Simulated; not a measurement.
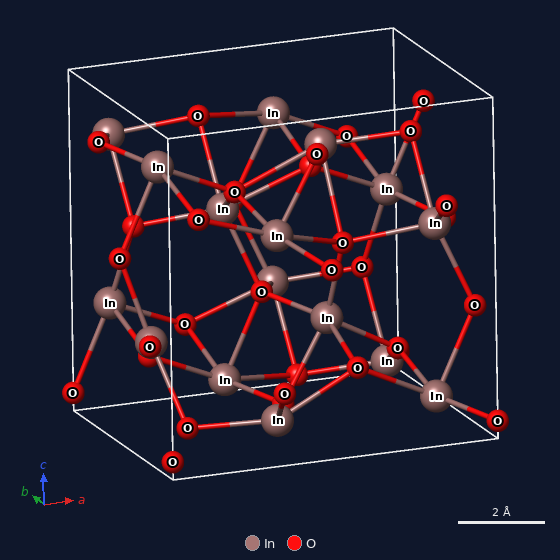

A ball-and-stick rendering, viewed slightly off an axis. The supercell is outlined; an atom on or near a face, edge or corner is repeated at each equivalent position. The host is In2O3, in a cell of 40 sites, and the cell carries a charge of +2.

### Where does the cell differ from the host, and how?

An oxygen vacancy. Around the empty site lie four In and two O at about 2.4 to 2.7 Å.

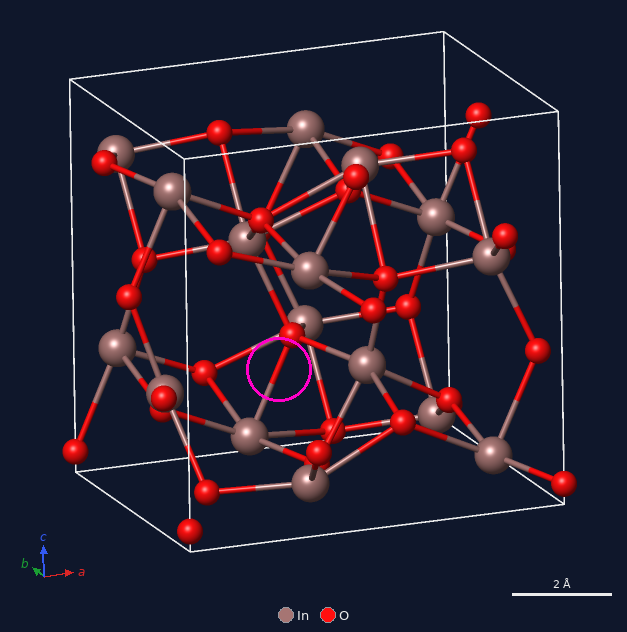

The same cell with a ring at the defect's site.

The atoms were relaxed in the host's cell with DFT PBE, scalar-relativistic, plane waves, PAW.

Cost: the PBE relaxation behind this (39 atoms in its input) took 33 s (wall time) on 4 threads of Intel Xeon 6975P-C (Granite Rapids), with a peak memory of 1.9 GiB. The machine was shared, and the program was a development build.
